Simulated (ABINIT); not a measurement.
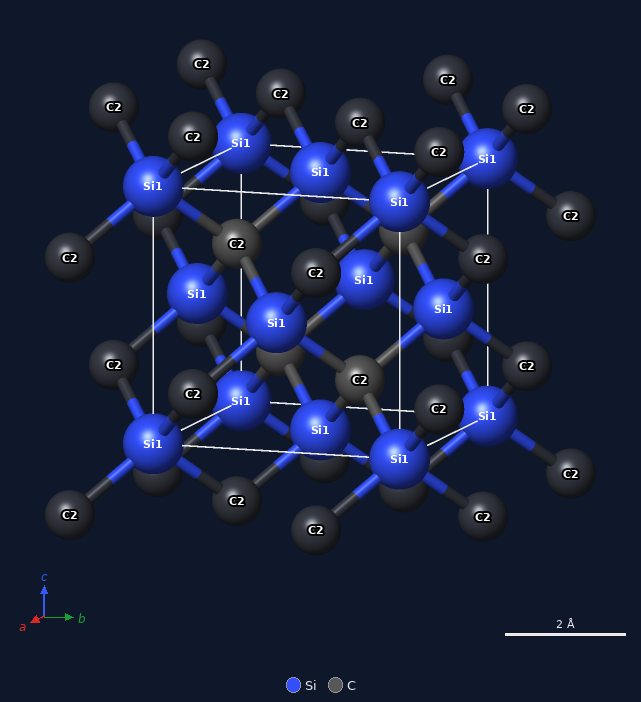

Figure 1. The structure (ball-and-stick view of the cell 4 times as large as that of the calculation, set on its symmetry axes, seen slightly off an axis; neighbours outside the cell are drawn fainter; atoms are numbered from 1 in the order of the input). An atom can appear more than once, as a periodic image. Near neighbours in the periodic cell (some may lie outside the picture): Si has 4 C at 1.89 Å; C has 4 Si at 1.89 Å.

# Single-point calculation of SiC

SiC (F-43m, 2 atoms in the cell), computed with Kohn-Sham DFT of a periodic cell, HSE06, SG15 NC PBE v1.2, no spin polarisation (ABINIT 10.8.3).

The structure derives from an entry of the Crystallography Open Database.

## What the program printed
```
.Version 10.8.3 of ABINIT
 Symmetries : space group F-4 3 m (#216); Bravais cF (face-center cubic)
================================================================================
 Values of the parameters that define the memory need of the present run
     intxc =       0    ionmov =       0      iscf =       7    lmnmax =       4
     lnmax =       4     mgfft =      30  mpssoang =       2    mqgrid =    3001
     natom =       2  nloc_mem =       1    nspden =       1   nspinor =       1
    nsppol =       1      nsym =      24    n1xccc =       0    ntypat =       2
    occopt =       1   xclevel =       2
       mpw =        1108          nfft =       27000          nkpt =          29
================================================================================
================================================================================

--------------------------------------------------------------------------------
------------- Echo of variables that govern the present computation ------------
--------------------------------------------------------------------------------
 -outvars: echo values of preprocessed input variables --------
            acell      1.0000000000E+00  1.0000000000E+00  1.0000000000E+00 Bohr
              amu      2.80855000E+01  1.20110000E+01
           diemac      6.00000000E+00
             ecut      3.00000000E+01 Hartree
           enunit           1
              ixc        -428
                       outvar_i_n : Printing only first  50 k-points.
         kptrlatt        8    0    0      0    8    0      0    0    8
          kptrlen      4.65866071E+01
            natom           2
            nband           6
          nbandhf           4
            ngfft          30      30      30
             nkpt          29
           nkpthf         512
            nstep          60
             nsym          24
           ntypat           2
           prtden           0
        prtebands           0
           prteig           0
            prtwf           0
            rprim      0.0000000000E+00  4.1177132256E+00  4.1177132256E+00
                       4.1177132256E+00  0.0000000000E+00  4.1177132256E+00
                       4.1177132256E+00  4.1177132256E+00  0.0000000000E+00
          spgroup         216
           toldfe      1.00000000E-07 Hartree
            typat      1  2
          usefock           1
           xangst      0.0000000000E+00  0.0000000000E+00  0.0000000000E+00
                       3.2684999978E+00  3.2684999978E+00  3.2684999978E+00
            xcart      0.0000000000E+00  0.0000000000E+00  0.0000000000E+00
                       6.1765698384E+00  6.1765698384E+00  6.1765698384E+00
             xred      0.0000000000E+00  0.0000000000E+00  0.0000000000E+00
                       7.5000000000E-01  7.5000000000E-01  7.5000000000E-01
            znucl       14.00000    6.00000

================================================================================

 chkinp: Checking input parameters for consistency.

================================================================================
== DATASET  1 ==================================================================

--- !DatasetInfo
iteration_state: {dtset: 1, }
dimensions: {natom: 2, nkpt: 29, mband: 6, nsppol: 1, nspinor: 1, nspden: 1, mpw: 1108, }
cutoff_energies: {ecut:  30.0, pawecutdg:  -1.0, }
electrons: {nelect:   8.00000000E+00, charge:   0.00000000E+00, occopt:   1.00000000E+00, tsmear:   1.00000000E-02, }
meta: {optdriver: 0, ionmov: 0, optcell: 0, iscf: 7, paral_kgb: 0, }
...

 Real(R)+Recip(G) space primitive vectors, cartesian coordinates (Bohr,Bohr^-1):
 R(1)=  0.0000000  4.1177132  4.1177132  G(1)= -0.1214266  0.1214266  0.1214266
 R(2)=  4.1177132  0.0000000  4.1177132  G(2)=  0.1214266 -0.1214266  0.1214266
 R(3)=  4.1177132  4.1177132  0.0000000  G(3)=  0.1214266  0.1214266 -0.1214266
 Unit cell volume ucvol=  1.3963629E+02 bohr^3
 Angles (23,13,12)=  6.00000000E+01  6.00000000E+01  6.00000000E+01 degrees

 getcut: wavevector=  0.0000  0.0000  0.0000  ngfft=  30  30  30
         ecut(hartree)=     30.000   => boxcut(ratio)=   2.09173

--- Pseudopotential description ------------------------------------------------
- pspini: atom type   1  psp file is ./Si_ONCV_PBE-1.2.upf
12 -101130 1 -1 602                           pspcod,pspxc,lmax,lloc,mmax
     nproj     2     2

- pspini: atom type   2  psp file is ./C_ONCV_PBE-1.2.upf
12 -101130 1 -1 602                           pspcod,pspxc,lmax,lloc,mmax
     nproj     2     2

  -1.74889687E+01                                ecore*ucvol(ha*bohr**3)
--------------------------------------------------------------------------------

================================================================================

--- !BeginCycle
iteration_state: {dtset: 1, }
solver: {iscf: 7, nstep: 60, nline: 4, wfoptalg: 0, }
tolerances: {toldfe: 1.00E-07, }
...

     iter   Etot(hartree)      deltaE(h)  residm     vres2
 ETOT  1  -8.8541525121696    -8.854E+00 2.336E-02 1.598E+02
 ETOT  2  -9.6529520918396    -7.988E-01 3.419E-04 6.425E+00
 ETOT  3  -9.6570474015462    -4.095E-03 9.704E-04 1.251E-01
 ETOT  4  -9.6570947940188    -4.739E-05 8.169E-04 9.441E-02
 ETOT  5  -9.6571234527510    -2.866E-05 1.181E-03 1.995E-03
 ETOT  6  -9.6571258696138    -2.417E-06 1.114E-03 1.255E-04
 ETOT  7  -9.6571258442623     2.535E-08 5.972E-04 6.526E-05
 ETOT  8  -9.6571258580740    -1.381E-08 2.329E-04 3.350E-07

 At SCF step    8, etot is converged :
  for the second time, diff in etot=  1.381E-08 < toldfe=  1.000E-07

 Cartesian components of stress tensor (hartree/bohr^3)
  sigma(1 1)=  4.40439543E-05  sigma(3 2)=  0.00000000E+00
  sigma(2 2)=  4.40439543E-05  sigma(3 1)=  0.00000000E+00
  sigma(3 3)=  4.40439543E-05  sigma(2 1)=  0.00000000E+00

--- !ResultsGS
iteration_state: {dtset: 1, }
comment   : Summary of ground state results
lattice_vectors:
- [  0.0000000,   4.1177132,   4.1177132, ]
- [  4.1177132,   0.0000000,   4.1177132, ]
- [  4.1177132,   4.1177132,   0.0000000, ]
lattice_lengths: [   5.82333,    5.82333,    5.82333, ]
lattice_angles: [ 60.000,  60.000,  60.000, ] # degrees, (23, 13, 12)
lattice_volume:   1.3963629E+02
convergence: {deltae: -1.381E-08, res2:  3.350E-07, residm:  2.329E-04, diffor: null, }
etotal    :  -9.65712586E+00
entropy   :   0.00000000E+00
fermie    :   3.41733877E-01
cartesian_stress_tensor: # hartree/bohr^3
- [  4.40439543E-05,   0.00000000E+00,   0.00000000E+00, ]
- [  0.00000000E+00,   4.40439543E-05,   0.00000000E+00, ]
- [  0.00000000E+00,   0.00000000E+00,   4.40439543E-05, ]
pressure_GPa:  -1.2958E+00
xred      :
- [  0.0000E+00,   0.0000E+00,   0.0000E+00, Si]
- [  7.5000E-01,   7.5000E-01,   7.5000E-01,  C]
cartesian_forces: # hartree/bohr
- [ -0.00000000E+00,  -0.00000000E+00,  -0.00000000E+00, ]
- [ -0.00000000E+00,  -0.00000000E+00,  -0.00000000E+00, ]
force_length_stats: {min:   0.00000000E+00, max:   0.00000000E+00, mean:   0.00000000E+00, }
...

 Integrated electronic density in atomic spheres:
 ------------------------------------------------
 Atom  Sphere_radius  Integrated_density
    1        2.00000          1.96323990
    2        2.00000          4.27453654
================================================================================

 ----iterations are completed or convergence reached----

 Mean square residual over all n,k,spin=   26.419E-07; max=  23.286E-05
 reduced coordinates (array xred) for    2 atoms
       0.000000000000      0.000000000000      0.000000000000
       0.750000000000      0.750000000000      0.750000000000
 rms dE/dt=  0.0000E+00; max dE/dt=  0.0000E+00; dE/dt below (all hartree)
    1       0.000000000000      0.000000000000      0.000000000000
    2       0.000000000000      0.000000000000      0.000000000000

 cartesian coordinates (angstrom) at end:
    1      0.00000000000000     0.00000000000000     0.00000000000000
    2      3.26849999781472     3.26849999781472     3.26849999781472

 cartesian forces (hartree/bohr) at end:
    1     -0.00000000000000    -0.00000000000000    -0.00000000000000
    2     -0.00000000000000    -0.00000000000000    -0.00000000000000
 frms,max,avg= 0.0000000E+00 0.0000000E+00   0.000E+00  0.000E+00  0.000E+00 h/b

 cartesian forces (eV/Angstrom) at end:
    1     -0.00000000000000    -0.00000000000000    -0.00000000000000
    2     -0.00000000000000    -0.00000000000000    -0.00000000000000
 frms,max,avg= 0.0000000E+00 0.0000000E+00   0.000E+00  0.000E+00  0.000E+00 e/A
 length scales=  1.000000000000  1.000000000000  1.000000000000 bohr
              =  0.529177210544  0.529177210544  0.529177210544 angstroms
 Fermi (or HOMO) energy (eV) =   9.29905   Average Vxc (eV)=  -8.93522
 Eigenvalues (   eV  ) for nkpt=  29  k points:
 kpt#   1, nband=  6, wtk=  0.00195, kpt=  0.0000  0.0000  0.0000 (reduced coord)
  -7.62891    9.29905    9.29905    9.29905   16.87488   17.90811
 prteigrs : prtvol=0 or 1, do not print more k-points.

--- !EnergyTerms
iteration_state     : {dtset: 1, }
comment             : Components of total free energy in Hartree
kinetic             :  5.86605163249994E+00
hartree             :  1.17814702982216E+00
xc                  : -2.48537162090516E+00
Ewald energy        : -1.04656108845111E+01
psp_core            : -1.25246590989378E-01
local_psp           : -4.07218597752024E+00
non_local_psp+x     :  4.47090553529765E-01
total_energy        : -9.65712585807399E+00
...

--- !EnergyTermsDC
iteration_state     : {dtset: 1, }
comment             : '"Double-counting" decomposition of free energy'
band_energy         :  8.37049880252743E-01
Ewald energy        : -1.04656108845111E+01
psp_core            : -1.25246590989378E-01
xc_dc               :  9.67214414489370E-02
total_energy_dc     : -9.65708615379878E+00
...

 Cartesian components of stress tensor (hartree/bohr^3)
  sigma(1 1)=  4.40439543E-05  sigma(3 2)=  0.00000000E+00
  sigma(2 2)=  4.40439543E-05  sigma(3 1)=  0.00000000E+00
  sigma(3 3)=  4.40439543E-05  sigma(2 1)=  0.00000000E+00

-Cartesian components of stress tensor (GPa)         [Pressure= -1.2958E+00 GPa]
- sigma(1 1)=  1.29581787E+00  sigma(3 2)=  0.00000000E+00
- sigma(2 2)=  1.29581787E+00  sigma(3 1)=  0.00000000E+00
- sigma(3 3)=  1.29581787E+00  sigma(2 1)=  0.00000000E+00

== END DATASET(S) ==============================================================
================================================================================

 -outvars: echo values of variables after computation  --------
            acell      1.0000000000E+00  1.0000000000E+00  1.0000000000E+00 Bohr
           etotal     -9.6571258581E+00
            fcart     -0.0000000000E+00 -0.0000000000E+00 -0.0000000000E+00
                      -0.0000000000E+00 -0.0000000000E+00 -0.0000000000E+00
            rprim      0.0000000000E+00  4.1177132256E+00  4.1177132256E+00
                       4.1177132256E+00  0.0000000000E+00  4.1177132256E+00
                       4.1177132256E+00  4.1177132256E+00  0.0000000000E+00
           strten      4.4043954336E-05  4.4043954336E-05  4.4043954336E-05
                       0.0000000000E+00  0.0000000000E+00  0.0000000000E+00
           xangst      0.0000000000E+00  0.0000000000E+00  0.0000000000E+00
                       3.2684999978E+00  3.2684999978E+00  3.2684999978E+00
             xred      0.0000000000E+00  0.0000000000E+00  0.0000000000E+00
                       7.5000000000E-01  7.5000000000E-01  7.5000000000E-01
 Calculation completed.
```

This output came from the following input.

## The input
```
pp_dirpath "./"
pseudos "Si_ONCV_PBE-1.2.upf, C_ONCV_PBE-1.2.upf"

acell 3*1.0
rprim
     0.0000000000     4.1177132256     4.1177132256
     4.1177132256     0.0000000000     4.1177132256
     4.1177132256     4.1177132256     0.0000000000
ntypat 2
znucl 14 6
natom 2
typat 1 2
xred
     0.0000000000     0.0000000000     0.0000000000
     0.7500000000     0.7500000000     0.7500000000

ecut 30.0

kptopt 1
ngkpt 8 8 8
nshiftk 1
shiftk 0.0 0.0 0.0

ixc -428

nband 6
occopt 1

nstep 60
diemac 6.0
toldfe 1.0e-7

iomode 3
prtwf 0
prtden 0
prteig 0
prtebands 0
enunit 1
```

Launched with:
```bash
mpirun --bind-to none -np 8 abinit run.abi > log 2>&1
```

## Summary

- outcome: converged
- space group (tolerance 0.01 Å): F-43m (216)
- electrons treated: 8
- free energy: −262.7838 eV
- Fermi energy: 9.299 eV
- gap on the k-point mesh: 2.32 eV
- pressure: −1.30 GPa
- largest force (length of the vector): under 0.001 eV/Å
- hardware: 8 threads of Arm Neoverse V2, 24 GiB of memory available, shared host
- wall time: 14 min (CPU time 1.9 h)
- peak memory: 0.88 GiB

## Notes

Points of doubt noted for this run: cutoff too low for stress; libxc hse convention.
